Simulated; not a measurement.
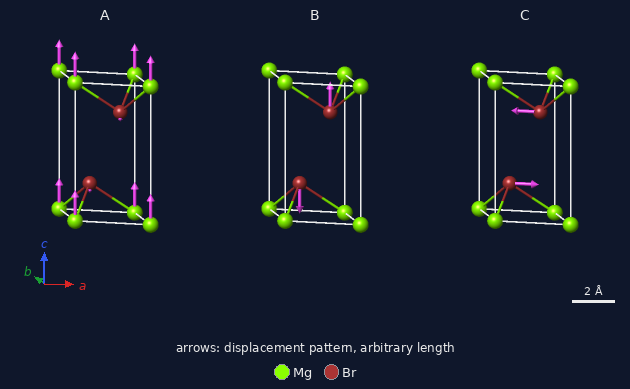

Modes of crystalline MgBr2 at 1.02 times its rest volume, space group P-3m1 (No. 164), at the zone centre (one member of each degenerate set). The pink arrows give the relative displacements of the atoms. Style: ball-and-stick. Shown: the cell of the calculation, slightly off an axis.

Computed with an electronic-structure code, DFT PBEsol, scalar-relativistic, plane waves, PAW.

Frequencies are those without the non-analytic (LO–TO) term.

> Give the symmetry species and the selection rules of each.

A is A₂u, infrared-active by symmetry (308 cm⁻¹). B is A₁g, Raman-active by symmetry (142 cm⁻¹). C is E_g, Raman-active by symmetry (91 cm⁻¹). The crystal has a centre of inversion, so no mode is both.

Time and hardware: the PBEsol phonon run behind this took 1.7 min on one thread (processor not recorded). The program was a development build.
